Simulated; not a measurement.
Cd2TeSe (space group P-4m2, No. 115). Coordinates: the end point of a relaxation with DFT r2SCAN, scalar-relativistic, plane waves, PAW.

```cif
data_structure
_symmetry_space_group_name_H-M 'P-4m2'
_symmetry_Int_Tables_number 115
_cell_length_a 4.4961
_cell_length_b 4.4961
_cell_length_c 6.3219
_cell_angle_alpha 90.000
_cell_angle_beta 90.000
_cell_angle_gamma 90.000
_cell_volume 127.80
loop_
_atom_site_label
_atom_site_type_symbol
_atom_site_symmetry_multiplicity
_atom_site_Wyckoff_symbol
_atom_site_fract_x
_atom_site_fract_y
_atom_site_fract_z
_atom_site_occupancy
Cd1 Cd 2 g 0.50000 0.00000 0.76785 1
Te1 Te 1 d 0.00000 0.00000 0.50000 1
Se1 Se 1 b 0.50000 0.50000 0.00000 1
```

Bonds are taken as Cd–Se below 3 Å and Cd–Te below 3.2 Å; no other contact counts. Simplification: prune 0- and 1-connected atoms, fold 2-connected ones into links.

Derive the underlying net.

The result is a uninodal 4-connected, three-periodic net: Cd, Te and Se are 4-connected nodes. It is the dia net, known from diamond, zinc blende and cristobalite. It is a single net, without interpenetration.

| node | links | point symbol | coordination sequence |
| --- | --- | --- | --- |
| Cd, Te and Se | 4 | 6⁶ | 4 12 24 42 64 92 |

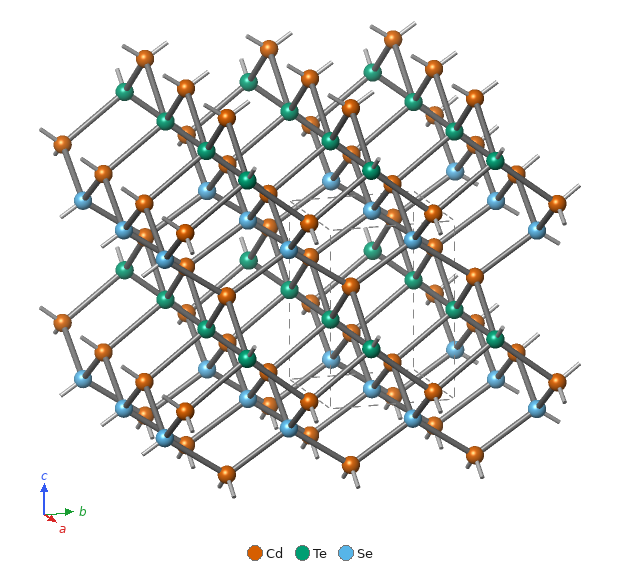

Nodes are coloured by element. Short stubs are edges that leave the cut-out.

A run of the r2SCAN cell relaxation behind this (4 atoms in its input) took 60 s on 2 threads of Arm Neoverse V2, with a peak memory of 0.69 GiB. Command: `dft run input.yaml --threads 2 --pin off --max-ram 5120MiB --backend cpu --events-out ev --progress --plain --runs-dir out`. The host was shared, and the program was a development build.
